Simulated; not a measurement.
The coordinates of a crystal:

```yaml
crystal:
  lattice:
    - [4.47169, 0.00000, 0.00000]
    - [0.00000, 4.47169, 0.00000]
    - [0.00000, 0.00000, 4.47169]
  atoms:
    - { symbol: Al, position: [0.00000, 0.00000, 0.00000] }
    - { symbol: Ga, position: [0.50000, 0.50000, 0.00000] }
    - { symbol: Ga, position: [0.50000, 0.00000, 0.50000] }
    - { symbol: Ga, position: [0.00000, 0.50000, 0.50000] }
    - { symbol: N, position: [0.75571, 0.75571, 0.24429] }
    - { symbol: N, position: [0.75571, 0.24429, 0.75571] }
    - { symbol: N, position: [0.24429, 0.75571, 0.75571] }
    - { symbol: N, position: [0.24429, 0.24429, 0.24429] }
```

Question: Summarise the structure in words.

Answer: Its composition is AlGa3N4. Symmetry: P-43m (No. 215), primitive cubic lattice. Atoms per cell: 8 (1 Al, 3 Ga, 4 N). The polyhedra are AlN4 tetrahedra and GaN4 tetrahedra; they share corners. Each Al has four N in a tetrahedral arrangement at 1.89 Å. About every Ga there are four N in a tetrahedral arrangement at 1.95 Å. N is linked to three Ga and one Al in a tetrahedral arrangement (1.95 Å to Ga, 1.89 Å to Al). The bonds build a three-dimensional framework.

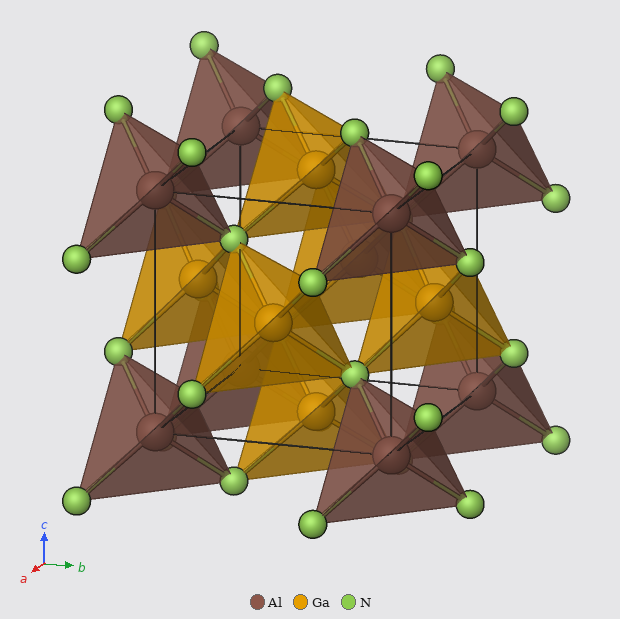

We look at a polyhedral model of the crystal slightly off an axis. Thin lines show the conventional unit cell, with boundary atoms drawn in all their periodic places. Some atoms of the next cells are drawn as well. Colours: aluminium brown, gallium orange, nitrogen green.

The initial geometry was a structure listed in the Materials Project. Earlier steps of the study may have refined or changed the cell and positions. It was run through an electronic-structure code as a DFT input.

At this level of theory the cell isn't at rest (compressed, at 5 GPa), so its distances can differ from those at equilibrium, the more so the softer the solid.

Timing: the PBE single point behind this (16 atoms in its input) took 2.2 s of wall time on 4 threads of Intel Xeon Platinum 8488C (Sapphire Rapids), with a peak memory of 0.61 GiB. Command: `dft run input.yaml --threads 4 --pin off --max-ram 5120MiB --backend cpu --events-out ev --progress --plain --runs-dir out`. The host was shared with other jobs. The program was a development build.
